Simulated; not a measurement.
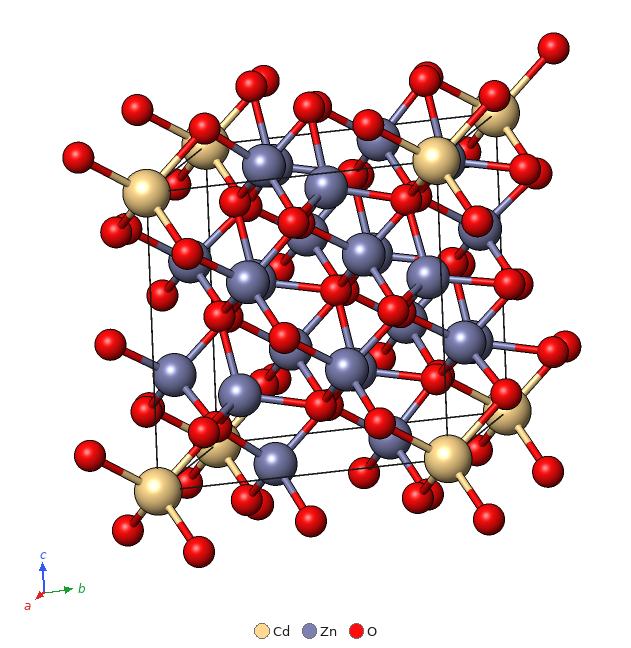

A ball-and-stick rendering, viewed slightly off an axis. The wireframe shows the simulation cell. A few atoms beyond the faces are included. Cell: a = 7.764 Å, b = 7.764 Å, c = 7.764 Å, α = 78.63°, β = 78.63°, γ = 78.63°.

The structure is one of Zn$_{17}$CdO$_{18}$. One cell contains 17 Zn, 1 Cd, 18 O, 36 atoms in all. Cd bonds to four O in a tetrahedral arrangement at about 2.2 Å. Zn bonds to four O in a tetrahedral arrangement at about 2.0 Å. The bonds build a three-dimensional framework.

Source of the structure: a structure listed in the Materials Project, repeated into a supercell with a point defect put in. The atoms were relaxed in a fixed cell with DFT PBE, scalar-relativistic, plane waves, PAW.

The PBE relaxation behind this (36 atoms in its input) took 3.1 min of wall time on 4 threads of Arm Neoverse V2, with a peak memory of 2.1 GiB. The host was shared with other jobs. The program was a development build.
